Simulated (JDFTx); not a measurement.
Geometry relaxation, with input and output: AlAs (part 1 of 2)

- system: AlAs (2 atoms in the cell)
- method: Kohn-Sham DFT of a periodic cell, PBE with D3, PseudoDojo-SR-PBE-0.5-standard, no spin polarisation (JDFTx 1.7.0 (patched build))

The structure derives from an entry of the Crystallography Open Database.

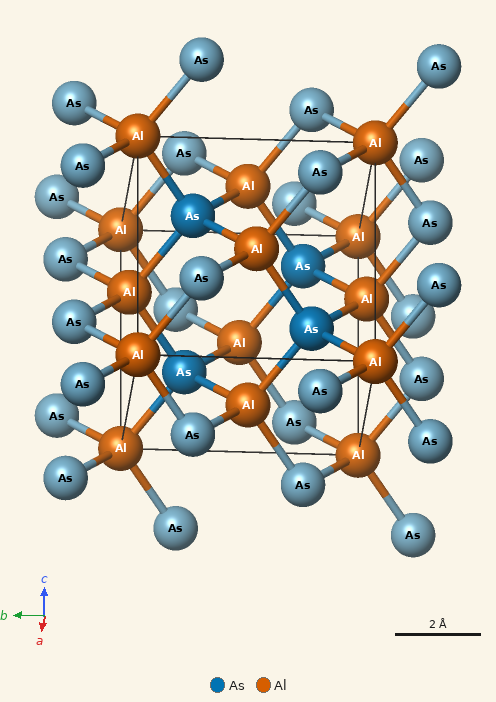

*The starting structure (ball-and-stick view of the cell 4 times as large as that of the calculation, set on its symmetry axes, seen at an oblique angle; neighbours outside the cell are drawn fainter).*

## The input
```
lattice \
    0.0000000000     2.8304000000     2.8304000000 \
    2.8304000000     0.0000000000     2.8304000000 \
    2.8304000000     2.8304000000     0.0000000000
latt-scale 1.889726124626 1.889726124626 1.889726124626
coords-type Lattice
ion As     0.7500000000     0.7500000000     0.7500000000 1
ion Al     0.0000000000     0.0000000000     0.0000000000 1

ion-species pseudo/As.upf
ion-species pseudo/Al.upf
elec-cutoff 42 336
elec-ex-corr gga-PBE
van-der-waals D3
kpoint-folding 8 8 8
elec-smearing Fermi 0.0018374661
elec-n-bands 15
electronic-SCF nIterations 100 energyDiffThreshold 1e-09
electronic-minimize nIterations 30 energyDiffThreshold 1e-7
forces-output-coords Cartesian
lattice-minimize nIterations 40 energyDiffThreshold 1e-6

dump-name run.$VAR
dump End Ecomponents EigStats BandEigs Kpoints Forces Stress ElecDensity Dtot KEdensity
```

Run on 1 thread of Intel Xeon @ 2.90GHz (Ice Lake), 16 GiB of memory available, shared host.

Run as:
```bash
jdftx -c 1 -i AlAs.in -o AlAs.out
```

## Output
```
*************** JDFTx 1.7.0 (patched build) ***************

Input parsed successfully to the following command list (including defaults):
[... the input with its defaults ...]

---------- Setting up symmetries ----------

Found 48 point-group symmetries of the bravais lattice
Found 24 space-group symmetries with basis
Applied RMS atom displacement 0 bohrs to make symmetries exact.

---------- Initializing the Grid ----------
R =
[            0      5.34868      5.34868  ]
[      5.34868            0      5.34868  ]
[      5.34868      5.34868            0  ]
unit cell volume = 306.034
G =
[  -0.587358   0.587358   0.587358  ]
[   0.587358  -0.587358   0.587358  ]
[   0.587358   0.587358  -0.587358  ]
Minimum fftbox size, Smin = [  64  64  64  ]
Chosen fftbox size, S = [  64  64  64  ]

---------- Initializing tighter grid for wavefunction operations ----------
R =
[            0      5.34868      5.34868  ]
[      5.34868            0      5.34868  ]
[      5.34868      5.34868            0  ]
unit cell volume = 306.034
G =
[  -0.587358   0.587358   0.587358  ]
[   0.587358  -0.587358   0.587358  ]
[   0.587358   0.587358  -0.587358  ]
Minimum fftbox size, Smin = [  48  48  48  ]
Chosen fftbox size, S = [  48  48  48  ]

---------- Exchange Correlation functional ----------
Initalized PBE GGA exchange.
Initalized PBE GGA correlation.

---------- Setting up pseudopotentials ----------
Width of ionic core gaussian charges (only for fluid interactions / plotting) set to 0

Reading pseudopotential file 'pseudo/As.upf':
  'As' pseudopotential, 'PBE' functional
  Generated using ONCVPSP code by D. R. Hamann
  15 valence electrons, 3 orbitals, 6 projectors, 1001 radial grid points, with lMax = 2
    3D    l: 2   occupation: 10.0   eigenvalue: -1.493697
    4S    l: 0   occupation:  2.0   eigenvalue: -0.532653
    4P    l: 1   occupation:  3.0   eigenvalue: -0.190913
  Core radius for overlap checks: 1.74 bohrs.

Reading pseudopotential file 'pseudo/Al.upf':
  'Al' pseudopotential, 'PBE' functional
  Generated using ONCVPSP code by D. R. Hamann
  3 valence electrons, 2 orbitals, 6 projectors, 1001 radial grid points, with lMax = 2
    3S    l: 0   occupation:  2.0   eigenvalue: -0.284914
    3P    l: 1   occupation:  1.0   eigenvalue: -0.099668
  Core radius for overlap checks: 1.74 bohrs.

Initialized 2 species with 2 total atoms.

Folded 1 k-points by 8x8x8 to 512 k-points.

---------- Setting up k-points, bands, fillings ----------
Adding inversion symmetry to k-mesh for non-inversion-symmetric unit cell.
Reduced to 29 k-points under symmetry.
Computing the number of bands and number of electrons
Calculating initial fillings.
nElectrons:  18.000000   nBands: 15   nStates: 29

----- Setting up reduced wavefunction bases (one per k-point) -----
average nbasis = 3978.213 , ideal nbasis = 3978.671

Initializing DFT-D3 calculator:
	Parameters set for gga-PBE functional
	s6:  1.000  s_r6:  1.217
	s8:  0.722  s_r8:  1.000
	Per-atom parameters loaded for:
	As:  sqrtQ[a0]:  5.067  Rcov[a0]:  2.173  CN: [ 0.00 0.99 1.98 2.97 ]
	Al:  sqrtQ[a0]:  5.652  Rcov[a0]:  2.135  CN: [ 0.00 0.96 1.93 2.91 ]

---------- Setting up ewald sum ----------
Optimum gaussian width for ewald sums = 2.429278 bohr.
Real space sum over 1331 unit cells with max indices [  5  5  5  ]
Reciprocal space sum over 2197 terms with max indices [  6  6  6  ]

Computing DFT-D3 correction:
# coordination-number As 4.257
# coordination-number Al 4.204
# diagonal-C6 As 224.29
# diagonal-C6 Al 153.59
EvdW_6 =   -0.006041
EvdW_8 =   -0.008618

---------- Allocating electronic variables ----------
Initializing wave functions:  linear combination of atomic orbitals
Note: number of bands (15) exceeds available atomic orbitals (13)
As pseudo-atom occupations:   s ( 2 )  p ( 3 )  d ( 10 )
Al pseudo-atom occupations:   s ( 2 )  p ( 1 )
	FillingsUpdate:  mu: +0.300000000  nElectrons: 18.000000
LCAOMinimize: Iter:   0  F: -98.0246792916004921  |grad|_K:  2.087e-03  alpha:  1.000e+00
	FillingsUpdate:  mu: +0.289359541  nElectrons: 18.000000
LCAOMinimize: Iter:   1  F: -98.0323780905716688  |grad|_K:  3.852e-05  alpha:  5.231e-01  linmin: -3.111e-01  cgtest:  7.946e-01
LCAOMinimize: Encountered beta<0, resetting CG.
	FillingsUpdate:  mu: +0.289190199  nElectrons: 18.000000
LCAOMinimize: Iter:   2  F: -98.0323811246323373  |grad|_K:  1.028e-05  alpha:  6.269e-01  linmin:  9.116e-05  cgtest:  1.463e-03
	FillingsUpdate:  mu: +0.289239038  nElectrons: 18.000000
LCAOMinimize: Iter:   3  F: -98.0323814076912612  |grad|_K:  3.554e-07  alpha:  8.211e-01  linmin: -1.867e-03  cgtest:  2.144e-02
	FillingsUpdate:  mu: +0.289237962  nElectrons: 18.000000
LCAOMinimize: Iter:   4  F: -98.0323814080857687  |grad|_K:  2.013e-08  alpha:  9.570e-01  linmin:  2.374e-03  cgtest: -2.031e-02
LCAOMinimize: Converged (|Delta F|<1.000000e-06 for 2 iters).

--------- Lattice Minimization ---------

Computing DFT-D3 correction:
# coordination-number As 4.257
# coordination-number Al 4.204
# diagonal-C6 As 224.29
# diagonal-C6 Al 153.59
EvdW_6 =   -0.006041
EvdW_8 =   -0.008618

-------- Electronic minimization -----------
Will mix electronic density at each iteration.
	FillingsUpdate:  mu: +0.289237962  nElectrons: 18.000000
	FillingsUpdate:  mu: +0.261303893  nElectrons: 18.000000
SCF: Cycle:  0   F: -98.080952256383455   dF: -4.857e-02   |Residual|: 5.141e-02   |deigs|: 1.627e-01
	FillingsUpdate:  mu: +0.261848296  nElectrons: 18.000000
SCF: Cycle:  1   F: -98.082170257988366   dF: -1.218e-03   |Residual|: 2.878e-02   |deigs|: 9.491e-03
	FillingsUpdate:  mu: +0.264429237  nElectrons: 18.000000
SCF: Cycle:  2   F: -98.082403840679234   dF: -2.336e-04   |Residual|: 5.024e-03   |deigs|: 3.069e-03
	FillingsUpdate:  mu: +0.265055059  nElectrons: 18.000000
SCF: Cycle:  3   F: -98.082427406705193   dF: -2.357e-05   |Residual|: 2.181e-03   |deigs|: 2.733e-03
	FillingsUpdate:  mu: +0.265478171  nElectrons: 18.000000
SCF: Cycle:  4   F: -98.082430221974903   dF: -2.815e-06   |Residual|: 8.234e-04   |deigs|: 4.863e-04
	FillingsUpdate:  mu: +0.265519225  nElectrons: 18.000000
SCF: Cycle:  5   F: -98.082430656350894   dF: -4.344e-07   |Residual|: 2.870e-04   |deigs|: 2.208e-04
	FillingsUpdate:  mu: +0.265605942  nElectrons: 18.000000
SCF: Cycle:  6   F: -98.082430773293339   dF: -1.169e-07   |Residual|: 7.273e-05   |deigs|: 1.702e-04
	FillingsUpdate:  mu: +0.265610698  nElectrons: 18.000000
SCF: Cycle:  7   F: -98.082430794601905   dF: -2.131e-08   |Residual|: 3.275e-05   |deigs|: 1.570e-04
	FillingsUpdate:  mu: +0.265611485  nElectrons: 18.000000
SCF: Cycle:  8   F: -98.082430802932933   dF: -8.331e-09   |Residual|: 1.634e-05   |deigs|: 2.663e-04
	FillingsUpdate:  mu: +0.265611278  nElectrons: 18.000000
SCF: Cycle:  9   F: -98.082430805290272   dF: -2.357e-09   |Residual|: 2.501e-06   |deigs|: 1.066e-04
	FillingsUpdate:  mu: +0.265611493  nElectrons: 18.000000
SCF: Cycle: 10   F: -98.082430806413896   dF: -1.124e-09   |Residual|: 2.214e-06   |deigs|: 9.386e-05
	FillingsUpdate:  mu: +0.265611481  nElectrons: 18.000000
SCF: Cycle: 11   F: -98.082430806684684   dF: -2.708e-10   |Residual|: 1.109e-06   |deigs|: 5.539e-05
	FillingsUpdate:  mu: +0.265611474  nElectrons: 18.000000
SCF: Cycle: 12   F: -98.082430806857701   dF: -1.730e-10   |Residual|: 3.985e-07   |deigs|: 1.044e-04
SCF: Converged (|Delta E|<1.000000e-09 for 2 iters).

Setting wave functions to eigenvectors of Hamiltonian

Computing DFT-D3 correction:
# coordination-number As 4.257
# coordination-number Al 4.204
# diagonal-C6 As 224.29
# diagonal-C6 Al 153.59
EvdW_6 =   -0.006041
EvdW_8 =   -0.008618
# Lattice vectors:
R =
[            0      5.34868      5.34868  ]
[      5.34868            0      5.34868  ]
[      5.34868      5.34868            0  ]
unit cell volume = 306.034

# Strain tensor in Cartesian coordinates:
[            0            0            0  ]
[            0            0            0  ]
[            0            0            0  ]

# Stress tensor in Cartesian coordinates [Eh/a0^3]:
[ -4.30769e-05            0            0  ]
[            0 -4.30769e-05            0  ]
[            0            0 -4.30769e-05  ]

# Ionic positions in lattice coordinates:
ion As   0.750000000000000   0.750000000000000   0.750000000000000 1
ion Al   0.000000000000000   0.000000000000000   0.000000000000000 1

# Forces in Cartesian coordinates:
force As  -0.000000000000000  -0.000000000000000  -0.000000000000000 1
force Al   0.000000000000000   0.000000000000000  -0.000000000000000 1

# Energy components:
   Eewald =      -53.5193630217701184
       EH =       37.4568344565477602
     Eloc =      -92.6617472013354444
      Enl =      -51.8497754509056250
     EvdW =       -0.0146590367955844
      Exc =      -24.8543803441440758
 Exc_core =       10.3520512084369241
       KE =       77.0086085835565939
-------------------------------------
     Etot =      -98.0824308064095760
       TS =        0.0000000004481189
-------------------------------------
        F =      -98.0824308068577011

LatticeMinimize: Iter:   0  F: -98.082430806857701  |grad|_K:  3.388e-03

#--- Lowdin population analysis ---
# oxidation-state As -0.275
# oxidation-state Al +0.328

Computing DFT-D3 correction:
# coordination-number As 4.256
# coordination-number Al 4.203
# diagonal-C6 As 224.29
# diagonal-C6 Al 153.59
EvdW_6 =   -0.006036
EvdW_8 =   -0.008611

-------- Electronic minimization -----------
Will mix electronic density at each iteration.
	FillingsUpdate:  mu: +0.265611474  nElectrons: 18.000000
	FillingsUpdate:  mu: +0.265279250  nElectrons: 18.000000
SCF: Cycle:  0   F: -98.082441973755508   dF: -8.451e-07   |Residual|: 5.799e-05   |deigs|: 6.422e-05
	FillingsUpdate:  mu: +0.265281106  nElectrons: 18.000000
SCF: Cycle:  1   F: -98.082441988791658   dF: -1.504e-08   |Residual|: 3.402e-05   |deigs|: 3.113e-05
	FillingsUpdate:  mu: +0.265284346  nElectrons: 18.000000
SCF: Cycle:  2   F: -98.082441991169333   dF: -2.378e-09   |Residual|: 5.249e-06   |deigs|: 2.518e-05
	FillingsUpdate:  mu: +0.265284641  nElectrons: 18.000000
SCF: Cycle:  3   F: -98.082441991555882   dF: -3.865e-10   |Residual|: 3.679e-06   |deigs|: 2.046e-05
	FillingsUpdate:  mu: +0.265285499  nElectrons: 18.000000
SCF: Cycle:  4   F: -98.082441991719747   dF: -1.639e-10   |Residual|: 1.420e-06   |deigs|: 7.726e-05
SCF: Converged (|Delta E|<1.000000e-09 for 2 iters).

Setting wave functions to eigenvectors of Hamiltonian

Computing DFT-D3 correction:
# coordination-number As 4.256
# coordination-number Al 4.203
# diagonal-C6 As 224.29
# diagonal-C6 Al 153.59
EvdW_6 =   -0.006036
EvdW_8 =   -0.008611
LatticeMinimize: 	Wolfe criterion not satisfied: alpha: 1  (E-E0)/|gdotd0|: -0.974228  gdotd/gdotd0: 0.949218 (taking cubic step)

Computing DFT-D3 correction:
# coordination-number As 4.253
# coordination-number Al 4.200
# diagonal-C6 As 224.29
# diagonal-C6 Al 153.59
EvdW_6 =   -0.006028
EvdW_8 =   -0.008596

-------- Electronic minimization -----------
Will mix electronic density at each iteration.
	FillingsUpdate:  mu: +0.265285499  nElectrons: 18.000000
	FillingsUpdate:  mu: +0.264621812  nElectrons: 18.000000
SCF: Cycle:  0   F: -98.082462550524241   dF: -3.398e-06   |Residual|: 1.248e-04   |deigs|: 3.300e-05
	FillingsUpdate:  mu: +0.264625892  nElectrons: 18.000000
SCF: Cycle:  1   F: -98.082462581607629   dF: -3.108e-08   |Residual|: 6.573e-05   |deigs|: 1.377e-05
	FillingsUpdate:  mu: +0.264631726  nElectrons: 18.000000
SCF: Cycle:  2   F: -98.082462591535631   dF: -9.928e-09   |Residual|: 1.363e-05   |deigs|: 2.590e-05
	FillingsUpdate:  mu: +0.264632271  nElectrons: 18.000000
SCF: Cycle:  3   F: -98.082462593038287   dF: -1.503e-09   |Residual|: 1.054e-05   |deigs|: 1.036e-05
	FillingsUpdate:  mu: +0.264634665  nElectrons: 18.000000
SCF: Cycle:  4   F: -98.082462593630410   dF: -5.921e-10   |Residual|: 4.773e-06   |deigs|: 1.372e-05
	FillingsUpdate:  mu: +0.264634210  nElectrons: 18.000000
SCF: Cycle:  5   F: -98.082462593755793   dF: -1.254e-10   |Residual|: 1.715e-06   |deigs|: 8.806e-06
SCF: Converged (|Delta E|<1.000000e-09 for 2 iters).

Setting wave functions to eigenvectors of Hamiltonian

Computing DFT-D3 correction:
# coordination-number As 4.253
# coordination-number Al 4.200
# diagonal-C6 As 224.29
# diagonal-C6 Al 153.59
EvdW_6 =   -0.006028
EvdW_8 =   -0.008596
# Lattice vectors:
R =
[            0      5.35334      5.35334  ]
[      5.35334            0      5.35334  ]
[      5.35334      5.35334            0  ]
unit cell volume = 306.835

# Strain tensor in Cartesian coordinates:
[  0.000871043            0            0  ]
[            0  0.000871043            0  ]
[            0            0  0.000871043  ]

# Stress tensor in Cartesian coordinates [Eh/a0^3]:
[ -3.63916e-05            0            0  ]
[            0 -3.63916e-05            0  ]
[            0            0 -3.63916e-05  ]

# Ionic positions in lattice coordinates:
ion As   0.750000000000000   0.750000000000000   0.750000000000000 1
ion Al  -0.000000000000000   0.000000000000000   0.000000000000000 1

# Forces in Cartesian coordinates:
force As  -0.000000000000000  -0.000000000000000   0.000000000000000 1
force Al  -0.000000000000000   0.000000000000000   0.000000000000000 1

# Energy components:
   Eewald =      -53.4727859278472977
       EH =       37.4859847674778166
     Eloc =      -92.7354262775738505
      Enl =      -51.8513025690332938
     EvdW =       -0.0146237623998348
      Exc =      -24.8530712763036981
 Exc_core =       10.3520511594198101
       KE =       77.0067112929345541
-------------------------------------
     Etot =      -98.0824625933257863
       TS =        0.0000000004300077
-------------------------------------
        F =      -98.0824625937557926

LatticeMinimize: Iter:   1  F: -98.082462593755793  |grad|_K:  2.870e-03  alpha:  3.000e+00  linmin: -1.000e+00

#--- Lowdin population analysis ---
# oxidation-state As -0.275
# oxidation-state Al +0.328

Computing DFT-D3 correction:
# coordination-number As 4.227
# coordination-number Al 4.177
# diagonal-C6 As 224.29
# diagonal-C6 Al 153.59
EvdW_6 =   -0.005956
EvdW_8 =   -0.008478
```
